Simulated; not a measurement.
# As (Cmce): further runs

Runs on As. Level: LDA. Tasks: single point, equation of state.

Everything below comes from runs of the program. Logs are shortened: lines on timing, memory, paths and dates and some standing lists are left out, and cuts for length are marked.

### 1 The crystal as given

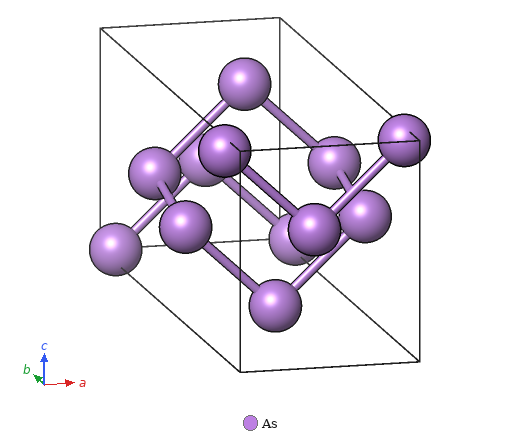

The structure, seen slightly off an axis (arsenic purple).

This isn't the form of As at room conditions, which is rhombohedral.

### 2 Single point, LDA, 21.09 Å³/atom (volume scaled by 0.94)

The input, input.yaml:

```yaml
crystal:
  lattice:
    - [1.7877446484, -5.3877235979, 0.0]
    - [1.7877446484, 5.3877235979, 0.0]
    - [0.0, 0.0, 4.378749906]
  atoms:
    - { symbol: As, position: [0.39, 0.61, 0.56] }
    - { symbol: As, position: [0.89, 0.11, 0.94] }
    - { symbol: As, position: [0.61, 0.39, 0.44] }
    - { symbol: As, position: [0.11, 0.89, 0.06] }
kpoints:
  mp_grid: { grid: [8, 8, 6] }
scf:
  occupations: { method: fermi_dirac, width: 0.05 }
hamiltonian:
  xc: lda
  pseudopotentials: { kind: all_electron, lapw: { basis_error: 0.002 } }
output:
  forces: true
  stress: true
  eigenvalues: true
```

Potentials or basis: all-electron LAPW, scalar-relativistic.

Started as:

```console
> dft run input.yaml --threads 2 --pin off --max-ram 6144MiB --backend cpu --events-out ev --progress --plain --runs-dir out
```

Standard output:

```text
Warning: RAYON_NUM_THREADS=2 ignored (pool sized by the plan → 2); use --threads N
LAPW: plane waves up to 8.740 Å⁻¹, error target 2.0e-3 eV per atom; small_component_spin mean_spin; As in spheres of 1.214 Å, 23 of its electrons in bands, Dirac shells [] (how accurate: hamiltonian.pseudopotentials.lapw.basis_error, Limitations)
Engine: dft, aarch64-unknown-linux-gnu
Pseudopotentials: kind: all_electron
Pseudopotential: As, LAPW, valence charge 23, lapw/all_electron/scalar/gaussian/As, Koelling and Harmon's equation, gaussian nucleus
Functional definition: SPW92
  exchange = slater_x
  correlation = pw_c
Crystal: 4 atoms, lattice volume = 84.351 Å³
Basis set: ecut = 291.04237407442906 eV, 923 PW (Γ), FFT grids on a1+a2, a2, a3, exchange–correlation at level 2
Bands: 56, of which v1, the nominal top of the filled ones, is band 46 counted from 1 (45 counted from 0)
Symmetry: 8 space group operations
Space group: Cmce (ITA 64), of the structure as read, at distance tolerance 4.4e-5 Å
k-points: 84 of 384
Non-local potential: As, projectors of the file, none
Initial density: superposition of atomic densities (chi_scale 0.1, normalization cell)
Initial wavefunctions: plane waves of lowest kinetic energy (no species holds an atomic orbital)
Functional: x = slater, c = lda
iter 1 solved again at ethr=3.73e-4 eV; its pass at ethr=1.00e-1 eV (dr2=3.43e-1 eV) is discarded
SCF iter   1: F=—  HF=-245766.184482 eV  |F-HF|=—  |Δ(HF+E_count)|=         —  Δρ=2.26e-2  dr2=3.44e-1  ethr=3.73e-4  ⟨swp⟩=2.9  Hψ=29347  notcnv=0
preconditioner: auto → Kerker (q_TF=auto, 2.768 Å⁻¹)  [metal: Δε(μ)=0.030 eV  Ē_g=11.526 eV  σ=0.050 eV  W_gap=0.15  n_scr=30 (ndim 8)  ℏωp=18.1 eV  f_vac=0.002  D(μ)=0.43/eV (n_scr^D=0)]
SCF iter   2: F=—  HF=-245766.121551 eV  |F-HF|=—  |Δ(HF+E_count)|=   6.29e-2  Δρ=1.50e-2  dr2=1.84e-1  ethr=3.73e-4  ⟨swp⟩=2.0  Hψ=12952  notcnv=0
iter 3 solved again at ethr=1.91e-5 eV; its pass at ethr=2.00e-4 eV (dr2=1.76e-2 eV) is discarded
SCF iter   3: F=—  HF=-245766.081039 eV  |F-HF|=—  |Δ(HF+E_count)|=   4.05e-2  Δρ=3.65e-3  dr2=1.75e-2  ethr=1.91e-5  ⟨swp⟩=2.0  Hψ=23365  notcnv=0
SCF iter   4: F=—  HF=-245766.071107 eV  |F-HF|=—  |Δ(HF+E_count)|=   9.93e-3  Δρ=1.92e-3  dr2=5.60e-3  ethr=1.91e-5  ⟨swp⟩=2.0  Hψ=12949  notcnv=0
SCF iter   5: F=—  HF=-245766.070539 eV  |F-HF|=—  |Δ(HF+E_count)|=         —  Δρ=7.80e-4  dr2=7.05e-4  ethr=6.09e-6  ⟨swp⟩=2.0  Hψ=12949  notcnv=0
the basis was enlarged: its passes take 193.9 KiB over the memory plan, 2 of 2 planned eigensolver slots
SCF iter   6: F=—  HF=-245766.070386 eV  |F-HF|=—  |Δ(HF+E_count)|=   1.53e-4  Δρ=3.00e-4  dr2=7.84e-5  ethr=7.67e-7  ⟨swp⟩=2.0  Hψ=12951  notcnv=0
SCF iter   7: F=—  HF=-245766.070372 eV  |F-HF|=—  |Δ(HF+E_count)|=   1.32e-5  Δρ=1.15e-4  dr2=1.25e-5  ethr=8.52e-8  ⟨swp⟩=2.0  Hψ=12950  notcnv=0
SCF iter   8: F=—  HF=-245766.070371 eV  |F-HF|=—  |Δ(HF+E_count)|=   1.48e-6  Δρ=2.03e-5  dr2=7.42e-7  ethr=1.36e-8  ⟨swp⟩=2.0  Hψ=12950  notcnv=0
SCF iter   9: F=—  HF=-245766.070371 eV  |F-HF|=—  |Δ(HF+E_count)|=   2.54e-7  Δρ=8.02e-6  dr2=1.41e-7  ethr=8.07e-10  ⟨swp⟩=2.0  Hψ=12951  notcnv=0
SCF iter  10: F=-245766.070371 eV  HF=-245766.070371 eV  |F-HF|=1.39e-8  |Δ(HF+E_count)|=   1.91e-8  Δρ=2.20e-6  dr2=1.78e-8  ethr=1.53e-10  ⟨swp⟩=2.0  Hψ=12951  notcnv=0
SCF 1 converged in 10 iterations: F = -245766.070371 eV  dr2 = 1.78e-8
SCF converged after 10 iterations
Free energy (F): -245766.070371 eV
Harris-Foulkes:  -245766.070371 eV  (|F-HF|=1.39e-8)
Internal energy: -245766.066334 eV  (E = F + TS)
E sigma→0 (E₀):  -245766.068353 eV
Entropy (-TS):   -0.004036 eV (-1.009 meV/atom)
Fermi energy:    11.186181 eV
--- Per-component energies (eV) ---
  E_band       = -5103.413006
  E_kinetic    = 251163.295681
  E_xc         = -8793.721853
  E_electrostatic = -488135.640162  (all electrons and nuclei)
  E_smearing   = -0.004036  (= −TS)
  E_closure    = 0.000000  (closes the sum)
  E_atoms      = -245744.732936  (free atoms, spherical and without spin; not in F)
  Σ components = -245766.070371   (vs F -245766.070371, Δ=0.00e0)
  Basis errors (estimates in eV, not in F): energy 8.1e-4 per atom: plane waves 7.7e-4 (4.6e-4 summed), levels above the bands 9.0e-73, relativity 4.5e-9, radial functions 4.3e-5, core shells 9.0e-10; eigenvalues (radial functions only) 8.9e-7; not estimated: angular momenta, meshes, grids; target (lapw.basis_error) 2.0e-3; muffin-tin radii As 1.214 Å
--- Forces (eV/Å), atoms counted from 1 ---
  atom   1  As     0.00000000     0.37213367    -0.14130976
  atom   2  As     0.00000000     0.37213367     0.14130976
  atom   3  As     0.00000000    -0.37213367     0.14130976
  atom   4  As     0.00000000    -0.37213367    -0.14130976
  max |Σ_I F_I| component: 2.08e-17 eV/Å
--- Stress (GPa, compression-positive) ---
        4.028105       0.000000       0.000000
        0.000000       2.906233       0.000000
        0.000000       0.000000       1.560638
  P = ⅓ Tr σ = 2.8317 GPa (28.317 kbar)
--- Band table (eV; the first three rows and the last of 84) ---
  k-point 0: bands = ["-173.4158", "-173.4154", "-173.4152", "-173.4148", "-117.3520", "-117.3498", "-117.3497", "-117.3495", "-117.3492", "-117.3473", "-117.3454", "-117.3451", "-117.2986", "-117.2970", "-117.2969", "-117.2954", "-25.0090", "-25.0071", "-24.9915", "-24.9540", "-24.9461", "-24.9169", "-24.9163", "-24.9156", "-24.8908", "-24.8820", "-24.8719", "-24.8691", "-24.8583", "-24.8505", "-24.8482", "-24.8399", "-24.8221", "-24.8046", "-24.8011", "-24.7893", "-4.1328", "-1.1328", "1.6787", "4.7339", "5.3504", "6.5787", "8.0102", "8.8023", "9.2461", "10.0777", "13.1676", "13.1981", "13.7531", "14.7701", "16.3037", "16.7784", "18.3861", "18.6207", "19.8569", "19.9247"]
  k-point 1: bands = ["-173.4158", "-173.4155", "-173.4151", "-173.4149", "-117.3520", "-117.3503", "-117.3494", "-117.3492", "-117.3491", "-117.3474", "-117.3454", "-117.3452", "-117.2986", "-117.2974", "-117.2965", "-117.2954", "-25.0071", "-25.0052", "-24.9886", "-24.9550", "-24.9456", "-24.9245", "-24.9159", "-24.9116", "-24.8964", "-24.8763", "-24.8750", "-24.8655", "-24.8539", "-24.8521", "-24.8479", "-24.8389", "-24.8229", "-24.8061", "-24.8032", "-24.7925", "-3.9601", "-1.2667", "1.4249", "4.3750", "5.1470", "7.2530", "8.1710", "9.3197", "9.3371", "9.5991", "13.2680", "13.4258", "13.9719", "14.1632", "15.5016", "16.5628", "17.9646", "18.8611", "19.5849", "20.6117"]
  k-point 2: bands = ["-173.4157", "-173.4156", "-173.4150", "-173.4149", "-117.3517", "-117.3509", "-117.3494", "-117.3492", "-117.3486", "-117.3477", "-117.3454", "-117.3452", "-117.2984", "-117.2978", "-117.2962", "-117.2956", "-25.0028", "-25.0016", "-24.9805", "-24.9595", "-24.9444", "-24.9357", "-24.9132", "-24.9047", "-24.9037", "-24.8848", "-24.8686", "-24.8563", "-24.8562", "-24.8513", "-24.8439", "-24.8359", "-24.8228", "-24.8092", "-24.8075", "-24.8015", "-3.4577", "-1.8319", "1.4017", "3.1459", "5.6584", "7.6792", "8.6085", "9.0803", "9.3956", "10.9685", "12.2635", "13.2194", "13.3297", "14.1950", "15.2292", "16.8714", "17.7814", "19.6452", "19.9856", "21.0729"]
  k-point 83: bands = ["-173.4157", "-173.4157", "-173.4150", "-173.4150", "-117.3514", "-117.3514", "-117.3493", "-117.3493", "-117.3481", "-117.3481", "-117.3453", "-117.3453", "-117.2981", "-117.2981", "-117.2958", "-117.2958", "-25.0002", "-25.0002", "-24.9699", "-24.9699", "-24.9417", "-24.9417", "-24.9109", "-24.9109", "-24.8948", "-24.8948", "-24.8602", "-24.8602", "-24.8518", "-24.8518", "-24.8371", "-24.8371", "-24.8150", "-24.8150", "-24.8102", "-24.8102", "-2.5024", "-2.5024", "1.1346", "1.1346", "9.0056", "9.0056", "9.2766", "9.2766", "10.0756", "10.0756", "12.6528", "12.6528", "13.1741", "13.1741", "13.8991", "13.8991", "18.9460", "18.9460", "19.8385", "19.8385"]
```

Run time: 59 s. Hardware: 2 threads of Arm Neoverse V1, shared host; peak memory 0.72 GiB.

What came out:

| Property | Result |
| --- | --- |
| Free energy | -245766.0704 eV |
| Pressure | 2.8 GPa |
| Largest force | 0.398 eV/Å |
| Band gap on the k mesh | none (metal or under the smearing width) |

### 3 Single point, LDA, 21.54 Å³/atom (volume scaled by 0.96)

Changes to input.yaml since step 2:

```diff
@@ -2,5 +2,5 @@
   lattice:
-    - [1.7877446484, -5.3877235979, 0.0]
-    - [1.7877446484, 5.3877235979, 0.0]
-    - [0.0, 0.0, 4.378749906]
+    - [1.8003348143, -5.4256665635, 0.0]
+    - [1.8003348143, 5.4256665635, 0.0]
+    - [0.0, 0.0, 4.4095871889]
   atoms:
```

Potentials or basis: all-electron LAPW, scalar-relativistic.

Started as:

```console
> dft run input.yaml --threads 2 --pin off --max-ram 6144MiB --backend cpu --events-out ev --progress --plain --runs-dir out
```

It took 60 s on 2 threads of Arm Neoverse V1, shared host; peak memory 0.72 GiB.

It converged, with:

* Free energy: -245766.0921 eV
* Pressure: 1.1 GPa
* Largest force: 0.230 eV/Å
* Band gap on the k mesh: none (metal or under the smearing width)

### 4 Single point, LDA, 21.99 Å³/atom (volume scaled by 0.98)

Changes to input.yaml since step 3:

```diff
@@ -2,5 +2,5 @@
   lattice:
-    - [1.8003348143, -5.4256665635, 0.0]
-    - [1.8003348143, 5.4256665635, 0.0]
-    - [0.0, 0.0, 4.4095871889]
+    - [1.8127513088, -5.4630861361, 0.0]
+    - [1.8127513088, 5.4630861361, 0.0]
+    - [0.0, 0.0, 4.4399990961]
   atoms:
```

Started as:

```console
> dft run input.yaml --threads 2 --pin off --max-ram 6144MiB --backend cpu --events-out ev --progress --plain --runs-dir out
```

Run time: 60 s. Hardware: 2 threads of Arm Neoverse V1, shared host; peak memory 0.71 GiB.

Results (log left out):

```
Free energy            : -245766.0954 eV
Pressure               : -0.5 GPa
Largest force          : 0.131 eV/Å
Band gap on the k mesh : none (metal or under the smearing width)
```

### 5 Single point, LDA, 22.43 Å³/atom

Changes to input.yaml since step 4:

```diff
@@ -2,5 +2,5 @@
   lattice:
-    - [1.8127513088, -5.4630861361, 0.0]
-    - [1.8127513088, 5.4630861361, 0.0]
-    - [0.0, 0.0, 4.4399990961]
+    - [1.825, -5.5, 0.0]
+    - [1.825, 5.5, 0.0]
+    - [0.0, 0.0, 4.47]
   atoms:
```

Started as:

```console
> dft run input.yaml --threads 2 --pin off --max-ram 6144MiB --backend cpu --events-out ev --progress --plain --runs-dir out
```

Run time: 61 s. Hardware: 2 threads of Arm Neoverse V1, shared host; peak memory 0.71 GiB.

Results (log left out):

- Free energy: -245766.0820 eV
- Pressure: -1.9 GPa
- Largest force: 0.192 eV/Å
- Band gap on the k mesh: 0.02 eV, indirect (least direct gap 0.09 eV)

### 6 Single point, LDA, 22.88 Å³/atom (volume scaled by 1.02)

Changes to input.yaml since step 5:

```diff
@@ -2,5 +2,5 @@
   lattice:
-    - [1.825, -5.5, 0.0]
-    - [1.825, 5.5, 0.0]
-    - [0.0, 0.0, 4.47]
+    - [1.8370864449, -5.5364249026, 0.0]
+    - [1.8370864449, 5.5364249026, 0.0]
+    - [0.0, 0.0, 4.4996035117]
   atoms:
```

Potentials or basis: all-electron LAPW, scalar-relativistic.

Started as:

```console
> dft run input.yaml --threads 2 --pin off --max-ram 6144MiB --backend cpu --events-out ev --progress --plain --runs-dir out
```

It took 61 s on 2 threads of Arm Neoverse V1, shared host; peak memory 0.71 GiB.

The run converged. Its results:

| Quantity | Value |
| --- | --- |
| Free energy | -245766.0538 eV |
| Pressure | -3.1 GPa |
| Largest force | 0.318 eV/Å |
| Band gap on the k mesh | 0.05 eV, indirect (least direct gap 0.13 eV) |

### 7 Single point, LDA, 23.33 Å³/atom (volume scaled by 1.04)

Changes to input.yaml since step 6:

```diff
@@ -2,5 +2,5 @@
   lattice:
-    - [1.8370864449, -5.5364249026, 0.0]
-    - [1.8370864449, 5.5364249026, 0.0]
-    - [0.0, 0.0, 4.4996035117]
+    - [1.849015912, -5.572376721, 0.0]
+    - [1.849015912, 5.572376721, 0.0]
+    - [0.0, 0.0, 4.5288225351]
   atoms:
```

Started as:

```console
> dft run input.yaml --threads 2 --pin off --max-ram 6144MiB --backend cpu --events-out ev --progress --plain --runs-dir out
```

Run time: 61 s. Hardware: 2 threads of Arm Neoverse V1, shared host; peak memory 0.71 GiB.

It converged, with:

| Item | Value |
| --- | --- |
| Free energy | -245766.0121 eV |
| Pressure | -4.3 GPa |
| Largest force | 0.448 eV/Å |
| Band gap on the k mesh | 0.08 eV, indirect (least direct gap 0.15 eV) |

### 8 Single point, LDA, 23.78 Å³/atom (volume scaled by 1.06)

Changes to input.yaml since step 7:

```diff
@@ -2,5 +2,5 @@
   lattice:
-    - [1.849015912, -5.572376721, 0.0]
-    - [1.849015912, 5.572376721, 0.0]
-    - [0.0, 0.0, 4.5288225351]
+    - [1.8607934009, -5.6078705233, 0.0]
+    - [1.8607934009, 5.6078705233, 0.0]
+    - [0.0, 0.0, 4.5576693162]
   atoms:
```

Started as:

```console
> dft run input.yaml --threads 2 --pin off --max-ram 6144MiB --backend cpu --events-out ev --progress --plain --runs-dir out
```

Run time: 56 s. Hardware: 2 threads of Arm Neoverse V1, shared host; peak memory 0.7 GiB.

The run converged. Its results:

```yaml
Free_energy: -245765.9583 eV
Pressure: -5.3 GPa
Largest_force: 0.573 eV/Å
Band_gap_on_the_k_mesh: 0.11 eV, indirect (least direct gap 0.18 eV)
```

### 9 Equation of state, LDA

Potentials or basis: all-electron LAPW, scalar-relativistic.

This step only gathers the single runs of the series.

Results:

```
Equilibrium volume                        : 21.84 Å³/atom
Bulk modulus at fixed shape and positions : 74 GPa
Pressure derivative of the bulk modulus   : 4.1
```

Energy against volume, from the lowest point:
```
volume (Å³/atom)  energy (meV/atom)
          21.088               6.25
          21.536               0.82
          21.985               0.00
          22.434               3.33
          22.882              10.39
          23.331              20.82
          23.780              34.27
```

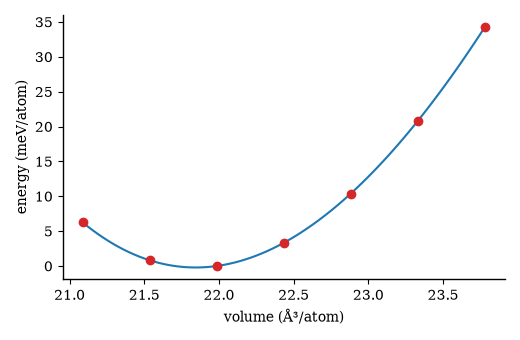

The points and the Birch-Murnaghan fit.

Caveat: the cell was scaled at fixed shape and fractional positions, which overstates the stiffness of a crystal with free parameters, most of all of layers and chains.

### 10 The reference run

An earlier run on the cell as given: functional PBE; potentials or basis all-electron LAPW, scalar-relativistic; cutoff 299 eV (chosen from the basis error); basis error allowed 0.001 eV/atom; k mesh 8 × 8 × 6; occupations fermi-dirac, width 0.05 eV; no spin polarisation.

* Pressure: 3.0 GPa
* Largest force: 0.128 eV/Å
* Band gap on the k mesh: 0.08 eV, indirect (least direct gap 0.15 eV)
